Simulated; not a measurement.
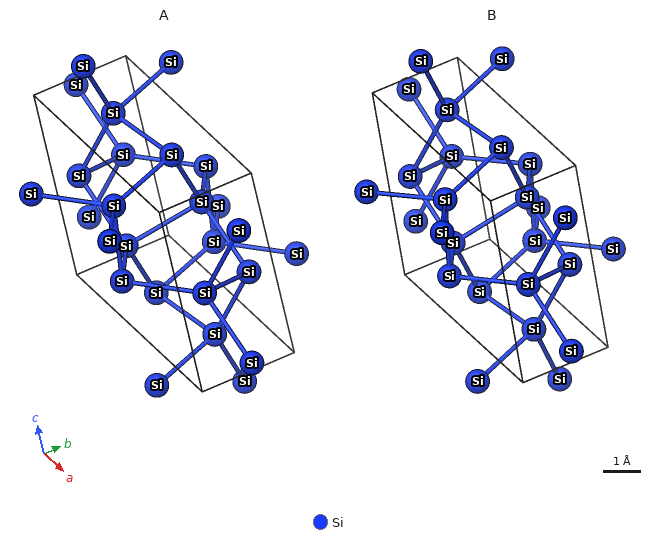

Two geometries of a crystal of Si (set up in P1), drawn at one scale. One is the start of a relaxation, the other its converged end. A ball-and-stick model of the cell of the calculation, seen slightly off an axis.

Method: DFT LDA, scalar-relativistic, plane waves, PAW. Set-up: plane-wave cutoff 420 eV; k-point mesh 6 × 6 × 6; occupations gaussian; smearing width 0.15 eV; no spin polarisation; cell and atoms relaxed; force threshold 0.01 eV/Å; at most 80 steps.

Which one is relaxed?

Structure A is the relaxed one. Case: cell sheared at random, sigma 0.1, atoms nudged by 0.01 Å; relaxed back. After 4 accepted moves (5 points after the start) the energy has fallen by 111 meV per atom. The largest force component goes from 1.2 to 0.0045 eV/Å. The pressure goes from 2.24 to 0.01 GPa. The SCF was repeated once at an unchanged geometry on a basis and grid sized afresh for the cell, which shifted the energy by 0.5 meV per atom at most. The largest move relative to the cell is that of a Si atom, 0.027 Å along [−1 −1 −1]. Cell: a 5.493 → 5.691 Å (+3.6 %), b 5.711 → 5.692 Å (−0.3 %), c 5.836 → 5.691 Å (−2.5 %), α 111.9° → 109.9°, β 103.6° → 109.8°, γ 113.5° → 109.9°. Volume +0.5 %. Among the contacts that change: Si–Si 2.552 → 2.358 Å, Si–Si 2.514 → 2.358 Å, Si–Si 2.201 → 2.346 Å, Si–Si 2.246 → 2.347 Å. Bond angles that change, for instance: Si–Si–Si 102.3° → 95.7°, Si–Si–Si 88.3° → 94.7°, Si–Si–Si 88.8° → 94.4°. Within 0.06 Å the space group is P-1 at the start and R-3 at the end; at a tighter tolerance it can be lower. The run took 85 s on 2 threads of Arm Neoverse V2, on a shared host, peak memory 0.59 GiB.
